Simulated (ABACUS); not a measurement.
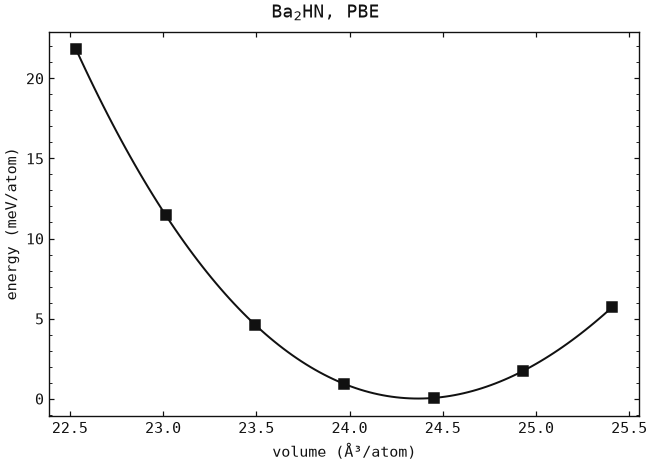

The figure shows the energy against volume for Ba₂HN, space group R-3m (No. 166).

Structure:
```cif
data_structure
_symmetry_space_group_name_H-M 'P 1'
_symmetry_Int_Tables_number 1
_cell_length_a 7.2156
_cell_length_b 7.2156
_cell_length_c 7.2156
_cell_angle_alpha 32.398
_cell_angle_beta 32.398
_cell_angle_gamma 32.398
_cell_volume 95.89
loop_
_atom_site_label
_atom_site_type_symbol
_atom_site_fract_x
_atom_site_fract_y
_atom_site_fract_z
_atom_site_occupancy
Ba1 Ba 0.75996 0.75996 0.75996 1
Ba2 Ba 0.24004 0.24004 0.24004 1
N1 N 0.50000 0.50000 0.50000 1
H1 H 0.00000 0.00000 0.00000 1
```

Method: DFT in plane waves or numerical atomic orbitals with pseudopotentials, no spin polarisation; energies at scaled volumes of the given cell, shape and fractions fixed, counted from the fit's minimum, third-order Birch-Murnaghan fit (ABACUS 3.10.1). Level: PBE.

- k mesh: 8×8×8
- occupations: Fermi–Dirac
- smearing width: 0.05 eV
- potentials: PseudoDojo NC SR 0.4.1 PBE standard
- wave cutoff: 1143 eV
- density cutoff: 4572 eV
- program settings: basis pw

From this curve and the settings, what does the calculation give for the pressure at the same points?

The pressure falls from 4.08 GPa at volume 22.53 Å³/atom to −1.70 GPa at 25.41 Å³/atom, and changes sign near 24.37 Å³/atom.

```csv
volume (Å³/atom),pressure (GPa)
22.53,4.08
23.01,2.85
23.49,1.75
23.97,0.75
24.45,-0.15
24.93,-0.97
25.41,-1.70
```

Note: this release of the barium file is off; the atomic fractions, and in a volume scan the shape, are frozen while scaling, which makes layered, chain and framework solids too stiff.

Time and hardware: 8 timed runs behind this (PBE equation of state; inputs of 4 atoms) took 1.9 to 16 min of wall time each (median 2.5 min), on 4 MPI ranks of Intel Xeon Platinum 8488C (Sapphire Rapids). Launch command: `OMP_NUM_THREADS=1 mpirun -np 4 abacus > log`. The hosts were shared, so the times are rough.
